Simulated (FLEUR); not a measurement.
# TiAl: 7 runs along one coordinate

System: TiAl (2 atoms in the cell).
Method: Kohn-Sham DFT of a periodic cell, PBEsol, all-electron, no spin polarisation (FLEUR MaX-R8.1 (later development tree)).

The 7 runs differ only in the geometry, by an even scaling of the cell at fixed fractional positions. The structure derives from a Materials Project entry.

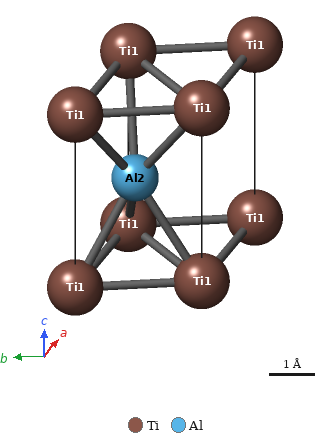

Figure 1. The structure of run 4 (ball-and-stick view of the cell of the calculation, seen at an oblique angle; atoms are numbered from 1 in the order of the input). An atom can appear more than once, as a periodic image.

## Input of run 4
```
<?xml version="1.0" encoding="UTF-8" standalone="no"?>
<fleurInput fleurInputVersion="0.39">
   <comment>
      TiAl                                                                                                
   </comment>
   <calculationSetup>
      <cutoffs Kmax="4.3" Gmax="13.3" GmaxXC="13.3" numbands="0"/>
      <scfLoop itmax="60" minDistance="0.00001" maxIterBroyd="15" imix="Anderson" alpha="0.05" precondParam="0.0" spinf="2.0" sdNocoIR="T"/>
      <coreElectrons ctail="T" frcor="F" kcrel="0" coretail_lmax="0"/>
      <xcFunctional name="PBEs" relativisticCorrections="F"/>
      <magnetism jspins="1"/>
      <soc l_soc="F" theta="0.0" phi="0.0" spav="F"/>
      <expertModes spex="0" secvar="F"/>
      <geometryOptimization l_f="T" forcealpha="1.0" forcemix="BFGS" epsdisp="0.0005" epsforce="0.0002"/>
      <ldaU l_linMix="F" mixParam="0.05" spinf="1.0"/>
   </calculationSetup>
   <cell>
      <bzIntegration valenceElectrons="23.0" mode="hist" fermiSmearingEnergy="0.00183747">
         <kPointListSelection listName="default-1"/>
         <!-- k-points included here -->
         <xi:include xmlns:xi="http://www.w3.org/2001/XInclude" href="kpts.xml"> </xi:include>
      </bzIntegration>
      <!-- symmetry operations included here -->
      <xi:include xmlns:xi="http://www.w3.org/2001/XInclude" href="sym.xml"> </xi:include>
      <bulkLattice scale="1.0">
         <bravaisMatrix>
            <row-1>    5.4183403472121139     0.0000000000000000     0.0000000000000000</row-1>
            <row-2>   -2.7091701735115707     4.6924203869794052     0.0000000000000000</row-2>
            <row-3>    0.0000000000000000     0.0000000000000000     8.8402956581471415</row-3>
         </bravaisMatrix>
      </bulkLattice>
   </cell>
   <atomSpecies>
      <species name="Titanium (Ti)" element="Ti" atomicNumber="22">
         <mtSphere radius="2.43" gridPoints="829" logIncrement="0.015"/>
         <atomicCutoffs lmax="10" lnonsphr="10"/>
         <electronConfig flipSpins="F">
            <coreConfig>(1s1/2) (2s1/2) (2p1/2) (2p3/2)</coreConfig>
            <valenceConfig>(3s1/2) (3p1/2) (3p3/2) (4s1/2) (3d3/2) (3d5/2)</valenceConfig>
            <stateOccupation state="(3d3/2)" spinUp="0.400000" spinDown="0.400000"/>
            <stateOccupation state="(3d5/2)" spinUp="0.600000" spinDown="0.600000"/>
         </electronConfig>
         <energyParameters s="4" p="4" d="3" f="4"/>
         <lo type="SCLO" l="0" n="3" eDeriv="0"/>
         <lo type="SCLO" l="1" n="3" eDeriv="0"/>
         <lo type="SCLO" l="1" n="3" eDeriv="1"/>
         <lo type="SCLO" l="2" n="3" eDeriv="2"/>
         <lo type="SCLO" l="3" n="4" eDeriv="2"/>
      </species>
      <species name="Aluminum (Al)" element="Al" atomicNumber="13">
         <mtSphere radius="2.28" gridPoints="777" logIncrement="0.015"/>
         <atomicCutoffs lmax="9" lnonsphr="9"/>
         <electronConfig flipSpins="F">
            <coreConfig>(1s1/2)</coreConfig>
            <valenceConfig>(2s1/2) (2p1/2) (2p3/2) (3s1/2) (3p1/2) (3p3/2)</valenceConfig>
            <stateOccupation state="(3p1/2)" spinUp="0.166667" spinDown="0.166667"/>
            <stateOccupation state="(3p3/2)" spinUp="0.333333" spinDown="0.333333"/>
         </electronConfig>
         <energyParameters s="3" p="3" d="3" f="4"/>
         <lo type="SCLO" l="0" n="2" eDeriv="0"/>
         <lo type="SCLO" l="1" n="2" eDeriv="0"/>
         <lo type="SCLO" l="2" n="3" eDeriv="2"/>
         <lo type="SCLO" l="3" n="4" eDeriv="2"/>
      </species>
   </atomSpecies>
   <atomGroups>
      <atomGroup species="Titanium (Ti)">
         <relPos label="                   1">.0000000000 .0000000000 .0000000000</relPos>
         <force calculate="T" relaxXYZ="TTT"/>
      </atomGroup>
      <atomGroup species="Aluminum (Al)">
         <relPos label="                   2">1.000/3.000 -1.000/3.000 1.000/2.000</relPos>
         <force calculate="T" relaxXYZ="TTT"/>
      </atomGroup>
   </atomGroups>
   <output dos="F" band="F" slice="F">
      <checks vchk="F" cdinf="F"/>
      <bandDOS minEnergy="-.5*Htr" maxEnergy="0.5*Htr" sigma="0.015" storeEVData="T"/>
      <vacuumDOS vacdos="F" integ="F" star="F" nstars="0" locx1="0.0" locy1="0.0" locx2="0.0" locy2="0.0" nstm="0" tworkf="0.0"/>
      <unfoldingBand unfoldBand="F" supercellX="1" supercellY="1" supercellZ="1"/>
      <plotting iplot="0" polar="F">
         <plot TwoD="T" vec1="  1.0  0.0  0.0" vec2="  0.0  1.0  0.0" vec3="  0.0  0.0  1.0" zero="  0.0  0.0  0.0" file="plot"/>
      </plotting>
      <chargeDensitySlicing numkpt="0" minEigenval="0.0" maxEigenval="0.0" nnne="0" pallst="F"/>
      <specialOutput eonly="F"/>
      <moessbauerParams electricFieldGradient="T" isomerShift="T" coreHyperfine="T" valenceHyperfine="T"/>
      <magneticCircularDichroism mcd="F" energyLo="-10.0" energyUp="0.0"/>
   </output>
  <!-- We include the file relax.xml here to enable relaxations (see documentation) -->
  <xi:include xmlns:xi="http://www.w3.org/2001/XInclude" href="relax.xml"> <xi:fallback/> </xi:include>
</fleurInput>
```

Command:
```bash
inpgen -f crystal.txt -profile fastHighL; fleur_MPI
```

Run 2 has the same physical settings and fractional positions; its lattice vectors (Å) are:
```
   2.828511    0.000000    0.000000
  -1.414255    2.449562    0.000000
   0.000000    0.000000    4.614858
```

## Results, with one run withheld

| run | volume per atom (Å³) | free energy per atom, from the lowest run given (meV) |
| --- | --- | --- |
| 1 | 15.654 | 6.83 |
| 2 | 15.987 | ? |
| 3 | 16.320 | 0.00 |
| 4 | 16.653 | 3.76 |
| 5 | 16.986 | 11.72 |
| 6 | 17.320 | 23.47 |
| 7 | 17.653 | 38.67 |

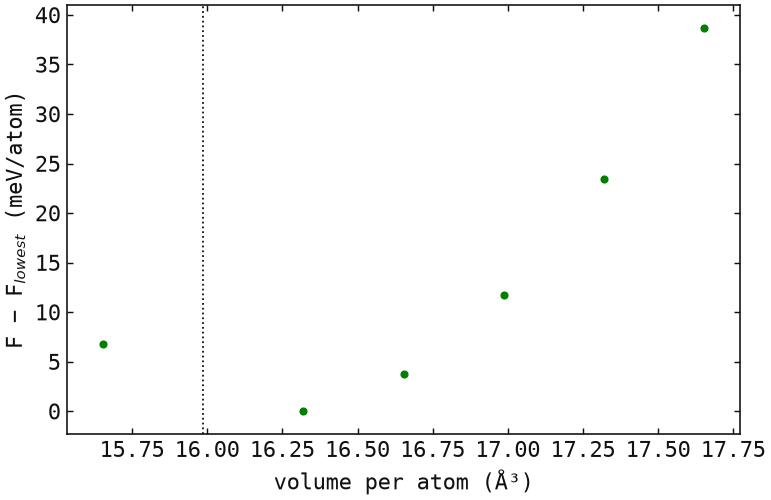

Figure 2. Free energy per atom of the runs given; the dotted line marks run 2.

Estimate the energy of run 2 from the others.

A cubic polynomial in V^(−2/3) (the Birch–Murnaghan form), fitted to the 6 runs given, misses them by at most 0.01 meV per atom. With x = V^(−2/3) − 0.15280 Å⁻², it reads F = 5.4988 − 3468.5 x + 5.2438e+05 x² − 2.7217e+05 x³ (meV per atom). At run 2 it gives 0.86 meV per atom, and the run itself gives 0.87. The fit has its minimum at 16.212 Å³ per atom, where V d²F/dV² gives 112 GPa. Cell shape and fractional positions are held, so this is the stiffness under even scaling; the relaxed bulk modulus wasn't computed.

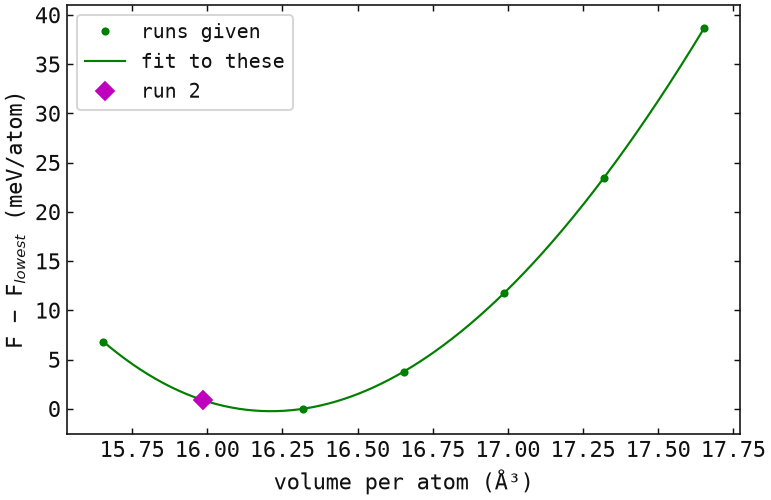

Figure 3. The fit and the withheld run.

## Output (run 2)
```
Welcome to FLEUR        (www.flapw.de)
      MaX-Release 8.1          (www.max-centre.eu)

 ========== k-point set info ==========
 Selected k-point list: default-1
 k-point list type: mesh
 11 x 11 x 6
 Number of k points: 64

 ------------Calculation Setup---------------------------
 Number of MPI-tasks      :            1
 Number of PE/node        :            1
 Number of OMP-threads    :            1
 Most efficient MPI parallelization for:
           1           2           4           8          16          32          64
 Additional eigenvalue parallelization possible
 Number of basis functions:          374
 Approximate size of matrices (H+S) per k-point:         0.004 GB
 --------------------------------------------------------

 Iteration:     1   Distance:       6.24020166 me/bohr^3

 Iteration:     2   Distance:       5.77171528 me/bohr^3

 Iteration:     3   Distance:       2.78653754 me/bohr^3

 Iteration:     4   Distance:       2.23039385 me/bohr^3

 Iteration:     5   Distance:       1.71356957 me/bohr^3

 Iteration:     6   Distance:       0.22632683 me/bohr^3

 Iteration:     7   Distance:       0.19768842 me/bohr^3

 Iteration:     8   Distance:       0.04852570 me/bohr^3

 Iteration:     9   Distance:       0.05627680 me/bohr^3

 Iteration:    10   Distance:       0.00578540 me/bohr^3

 Iteration:    11   Distance:       0.00370233 me/bohr^3

 Iteration:    12   Distance:       0.00118091 me/bohr^3

 Iteration:    13   Distance:       0.00027431 me/bohr^3

 Iteration:    14   Distance:       0.00028158 me/bohr^3

 Iteration:    15   Distance:       0.00001754 me/bohr^3

 Iteration:    16   Distance:       0.00001377 me/bohr^3

 Iteration:    17   Distance:       0.00000652 me/bohr^3

 ********************************************************************
 Run finished successfully
 Stop message:
   all done
 ********************************************************************
```

Wall times with 2 atoms in the input: PBEsol equation of state (6 runs), 74 to 91 s each; PBEsol single point, 2.2 min. They ran on one thread of Arm Neoverse V2. This isn't a like-for-like benchmark. The hosts were shared with other jobs, which can slow a run.
